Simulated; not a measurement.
# Calculations on Sc

## 1. A change

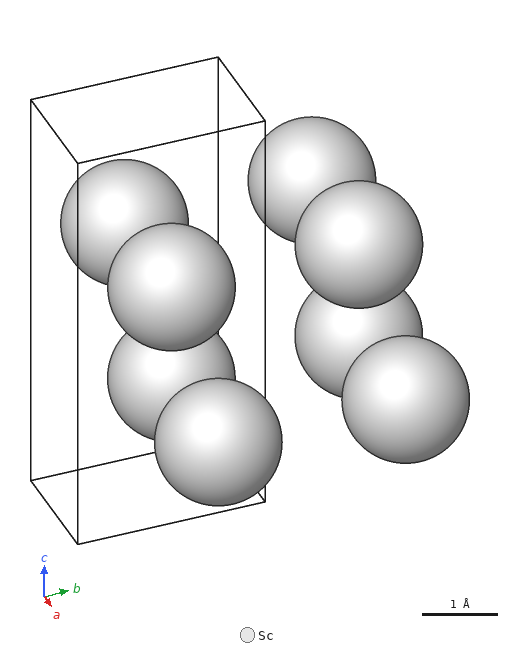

The starting point is a symmetric starting cell of Sc. A spheres-only model of the cell of the calculation, repeated 2 × 2 × 1 with one cell outlined, seen slightly off an axis.

Level of theory: DFT PBEsol, scalar-relativistic, plane waves, PAW. (plane-wave cutoff 420 eV; k-point mesh 15 × 15 × 8; occupations gaussian; smearing width 0.1 eV; no spin polarisation)

Change: The cell is strained by +6.2 % along c and +3.2 % across it (volume +13.2 %), the atoms keeping their fractional coordinates. No relaxation follows. The starting cell wasn't computed here and needn't be at equilibrium, so the pressure needn't be due to the change alone.

**Predict the response.**

Near-neighbour distances before and after: Sc–Sc 3.254 → 3.423 Å, Sc–Sc 3.309 → 3.415 Å. The space group stays P6_3/mmc (No. 194). The pressure is −7.4 GPa (not all of it need come from the change, since the unchanged cell can be under pressure at this level too). The principal stresses (compression positive) are −9.1 GPa along c and −6.6 GPa across it. All forces vanish by symmetry.

Drawn alike, the variant:

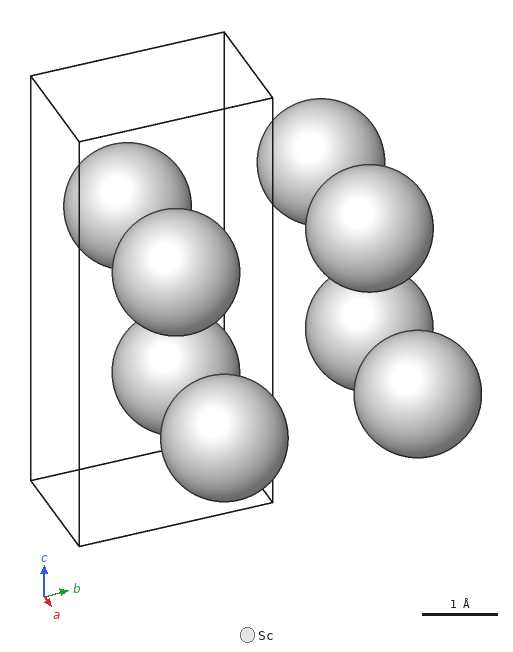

## 2. A change

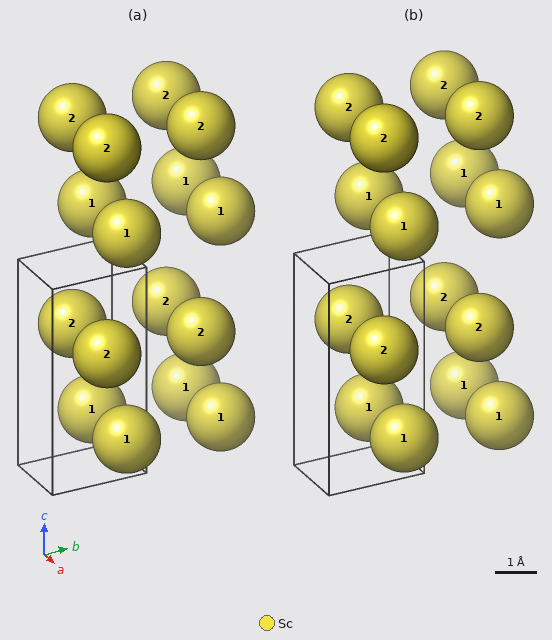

Left: a symmetric starting cell of Sc. Right: the same structure after one change, at the same scale. The picture is a spheres-only view of the cell of the calculation, repeated 2 × 2 × 2 with one cell outlined, seen slightly off an axis.

The calculation used an electronic-structure code, DFT PBE, scalar-relativistic, plane waves, PAW. (plane-wave cutoff 420 eV; k-point mesh 15 × 15 × 8; occupations gaussian; smearing width 0.1 eV; no spin polarisation)

Which change leads from the left to the right?

The cell is strained by +2.9 % along c and +1.4 % across it (volume +5.7 %), the atoms keeping their fractional coordinates. No relaxation follows. The starting cell wasn't computed here and needn't be at equilibrium, so the pressure needn't be due to the change alone.

And its effect?

Some distances before and after: Sc–Sc 3.254 → 3.330 Å, Sc–Sc 3.309 → 3.354 Å. The space group stays P6_3/mmc (No. 194). The pressure is −3.2 GPa (not all of it need come from the change, since the unchanged cell can be under pressure at this level too). The principal stresses (compression positive) are −4.7 GPa along c and −2.5 GPa across it. All forces vanish by symmetry.

## 3. Distortion

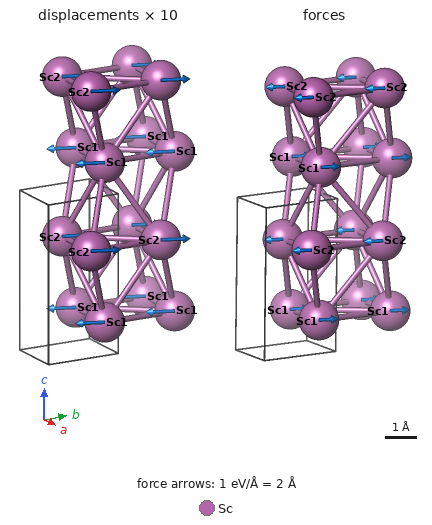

Left: a symmetric starting cell of Sc, with blue arrows for the displacements applied to it (without the part that the change of the cell carries along). Right: the displaced structure with the computed forces. Besides, the cell is strained by +2.3 % along [2 0 1], +1.6 % along [1 2 0], −6.4 % along [1 0 −1] (volume −2.8 %). A ball-and-stick model of the cell of the calculation, repeated 2 × 2 × 2 with one cell outlined, seen slightly off an axis.

The calculation used an electronic-structure code, DFT PBEsol, scalar-relativistic, plane waves, PAW. Set-up: plane-wave cutoff 420 eV; k-point mesh 12 × 12 × 8; occupations gaussian; smearing width 0.1 eV; no spin polarisation.

### Describe the distortion and the response.

Atoms are displaced by 0.10 Å relative to the cell: Sc1 0.10 Å along [−1 −2 0]. No relaxation follows. The starting cell wasn't computed here and needn't be at equilibrium, so the pressure needn't be due to the change alone. The pressure is −1.4 GPa (not all of it need come from the change, since the unchanged cell can be under pressure at this level too). The principal stresses (compression positive) are 3.2 GPa along [3 0 −2], −3.0 GPa along [2 0 1], −4.3 GPa along [1 2 0]. The largest forces, 0.34 eV/Å, act on Sc1 and Sc2; on Sc1 it points along [1 2 0]. The forces point straight back along the displacements (cosine −1.00). Some distances before and after: Sc–Sc 3.254 → 3.011 to 3.322 Å, Sc–Sc 3.309 → 3.299 to 3.345 Å. The space group (tolerance 0.01 Å) goes from P6_3/mmc (No. 194) to C2/c (No. 15).

Wall-clock times with 2 atoms in the input: PBE single point, 9.4 s; PBEsol single point (2 runs), 13 to 20 s each. They ran on one thread (processor not recorded). This isn't a like-for-like benchmark. The program was a development build.
